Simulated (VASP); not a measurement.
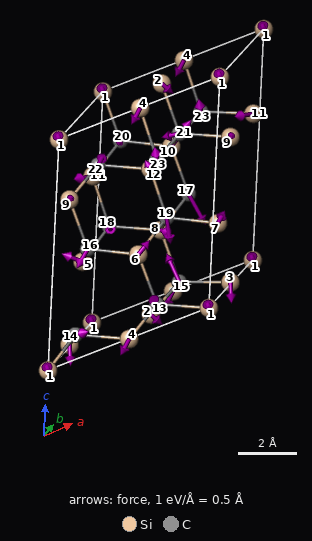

Starting geometry of a defect cell of composition Si$_{12}$C$_{11}$ with the computed forces as purple arrows. The picture is a ball-and-stick view of the cell of the calculation, reduced to other axes, seen slightly off an axis. Lengths and directions refer to the drawn axes.

The run lets the atoms move in a fixed cell, from a rattled start.

Level of theory: Kohn-Sham DFT of a periodic cell, PBEsol, VASP PAW PBE potentials, recommended (VASP).

The input:
```
SYSTEM = Si12C11
ALGO = Normal
EDIFF = 1E-5
EDIFFG = -0.03
ENCUT = 450
GGA = PS
IBRION = 2
ISIF = 2
ISMEAR = 0
ISPIN = 2
ISYM = 0
KPAR = 4
LASPH = .True.
LCHARG = .False.
LORBIT = 11
LREAL = Auto
LWAVE = .False.
MAGMOM = 0.25 0.25 0.25 0 0.25 0 0 0 0 0 0 0 0 0 0 0 0 0 0 0 0 0 0
NELECT = 91.0
NELM = 120
NSW = 60
NUPDOWN = 1
PREC = Accurate
SIGMA = 0.03
```

Launched with:
```bash
cat potpaw_PBE.64/Si/POTCAR potpaw_PBE.64/C/POTCAR > POTCAR
mpirun -np 4 vasp_std > vasp.out
```

**What follows when this structure is relaxed?**

It isn't relaxed: the largest force vector, on C17, is 2.58 eV/Å. The atoms end up moving mostly along the starting forces (cosine between the two patterns 0.88). Si3 moves most: 0.11 Å along [−1 −3 −2]. Largest moves by element: Si 0.11 Å, C 0.10 Å. The lattice vectors keep their values. Some distances before and after: Si7–C16 1.992 → 1.883 Å, Si5–C17 1.973 → 1.873 Å, Si10–C17 1.809 → 1.903 Å, Si8–C19 1.958 → 1.878 Å. Among the angles between lasting bonds that change: Si2–C15–Si3 112.6° → 104.1°, Si1–C14–Si3 111.4° → 104.2°, Si1–C13–Si2 110.4° → 104.0°. The energy falls by 0.974 eV per cell of the calculation in 13 geometry steps. Largest force component: 2.4 eV/Å at the start, 0.022 eV/Å at the end.

Limits of the set-up: the periodic images lie only 6.2 Å apart, so the values are limited by the cell's size.

Cost: the PBEsol relaxation behind this (23 atoms in its input) took 12 min of wall time on 4 MPI ranks of AMD EPYC 9R45 (Zen 5). The host was shared with other jobs.
